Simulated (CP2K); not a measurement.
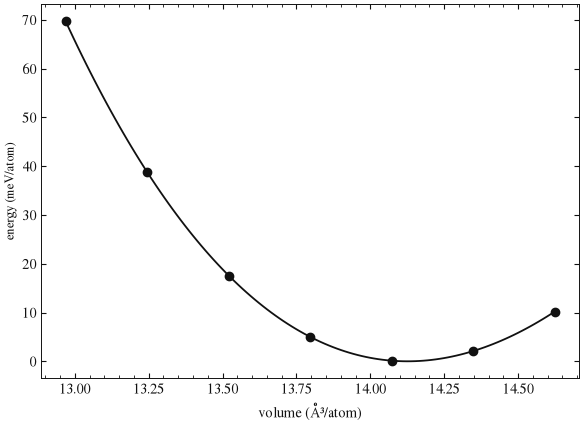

The plot gives the computed energy against volume for FePt, space group P4/mmm (No. 123).

The given structure:
```
Pt Fe
1.0
     2.72350    0.00000    0.00000
     0.00000    2.72350    0.00000
     0.00000    0.00000    3.72000
Pt Fe
1 1
Direct
  0.50000 0.50000 0.50000
  0.00000 0.00000 0.00000
```

Method: DFT in Gaussian orbitals with a plane-wave density, collinear spins; energies at scaled volumes of the given cell, shape and fractions fixed, counted from the fit's minimum, third-order Birch-Murnaghan fit (CP2K 2026.2). Level: PBE, collinear spin.

k mesh 10×10×7; occupations Fermi–Dirac; smearing width 0.05 eV; potentials GTH PBE with UZH TZVP basis (short range sets on d metals); density cutoff 6803 eV; program settings ngrids 5, basis sets Pt TZVP-MOLOPT-SR-GTH-q18, basis sets Fe TZVP-MOLOPT-PBE-GTH-q16, cutoff ry 500 Ry, rel cutoff ry 60 Ry.

From this curve and the settings, what does the calculation give for the pressure at the same points?

The pressure falls from 21.21 GPa at volume 12.97 Å³/atom to −6.26 GPa at 14.62 Å³/atom, and changes sign near 14.13 Å³/atom.

```json
{"volume (Å³/atom)": "12.97", "pressure (GPa)": "21.21"}
{"volume (Å³/atom)": "13.24", "pressure (GPa)": "15.12"}
{"volume (Å³/atom)": "13.52", "pressure (GPa)": "9.76"}
{"volume (Å³/atom)": "13.80", "pressure (GPa)": "4.96"}
{"volume (Å³/atom)": "14.07", "pressure (GPa)": "0.72"}
{"volume (Å³/atom)": "14.35", "pressure (GPa)": "-3.01"}
{"volume (Å³/atom)": "14.62", "pressure (GPa)": "-6.26"}
```

Keep in mind: spin-orbit coupling left out, heavy elements; the atomic fractions, and in a volume scan the shape, are frozen while scaling, which makes layered, chain and framework solids too stiff.

Time and hardware: a run of the PBE equation of state behind this (2 atoms in its input) needed 21 min of wall time on 2 threads of AMD EPYC 9R45 (Zen 5). The host was shared with other jobs.
